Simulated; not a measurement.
## Electronic structure of LuN in real space

Input file:

```
crystal:
  lattice:
    - [0.0, 2.3987819169, 2.3987819169]
    - [2.3987819169, 0.0, 2.3987819169]
    - [2.3987819169, 2.3987819169, 0.0]
  atoms:
    - { symbol: Lu, position: [0.0, 0.0, 0.0] }
    - { symbol: "N", position: [0.5, 0.5, 0.5] }
hamiltonian:
  xc: pbe0
  pseudopotentials: { kind: paw }
kpoints:
  mp_grid: { grid: [6, 6, 6] }
scf:
  occupations: { method: fermi_dirac, width: 0.05 }
output:
  forces: true
  stress: true
  eigenvalues: true
  write_density: true
  write_potential: true
  elf: true
  volumetric_format: npy
```

Launched as:

```sh
dft run input.yaml --threads 2 --pin off --max-ram 5632MiB --backend cpu --events-out ev --progress --plain --runs-dir out
```

Below, planes, directions and counts refer to the conventional cell (a = 4.80 Å, b = 4.80 Å, c = 4.80 Å, α = 90.00°, β = 90.00°, γ = 90.00°).

Space group Fm-3m; computed pressure about −4 GPa in this cell.

All numbers below come from Kohn-Sham DFT of a periodic cell, PBE0, built-in PAW.

Core electrons are frozen (PAW), and the valence fields are smoothed inside the atomic spheres.

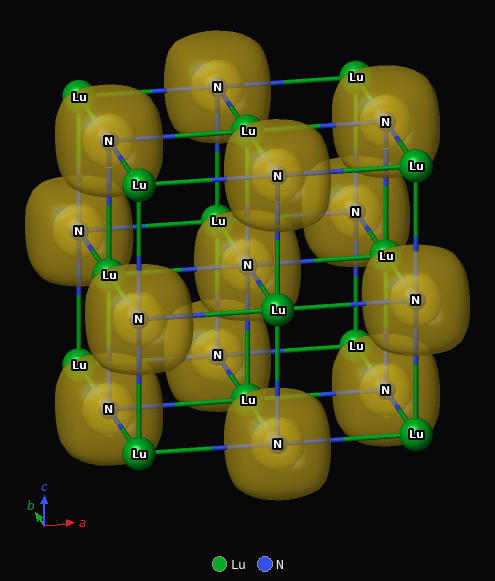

Figure 1. Isosurface of the ELF at 0.7 (yellow), seen slightly off an axis. Only the valence region is drawn (cores and ρ < 0.01 e/Å³ removed). Sticks mark near contacts.

Where are the electrons localised?

At this value the surface marks out four regions wrapped around N (the valence shell of each), counted in one cell of 8 atoms. Regions shared between cells count once.


Lu–N (2.40 Å): the ELF peaks at about 0.80 in the valence shell of N, 0.7 Å from its nucleus, and is about 0.15 at the midpoint (no shared electron pair shows on this line).

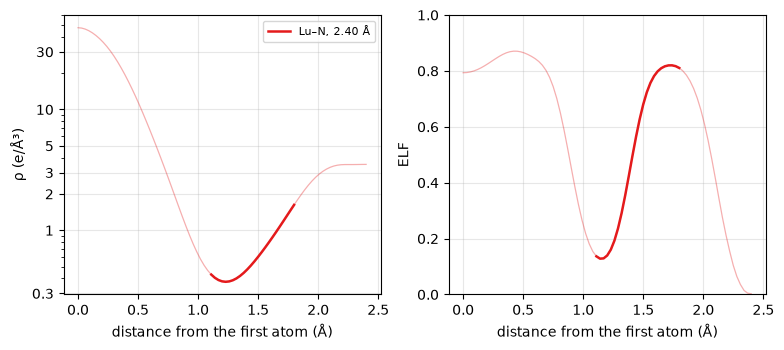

Figure 2. Valence pseudo-density and electron localisation function along straight lines between neighbouring atoms. Thin, pale parts lie inside the atomic spheres.

What can be read from the curves?

Lu–N (2.40 Å): the density is about 0.38 e/Å³ at the midpoint; the ELF peaks at about 0.80 in the valence shell of N, 0.7 Å from its nucleus, and is about 0.15 at the midpoint (no localised pair shows between them).

Does the calculation make it a metal, or give it a gap?

It is gapped, with a Kohn–Sham gap of 1.6 eV at the computed k-points (the band edges may lie off the mesh, which would make the gap smaller).

A run of the PBE0 single point behind this (2 atoms in its input) took 22 s on 2 threads of Arm Neoverse V1, with a peak memory of 0.91 GiB. The host was shared, and the program was a development build.
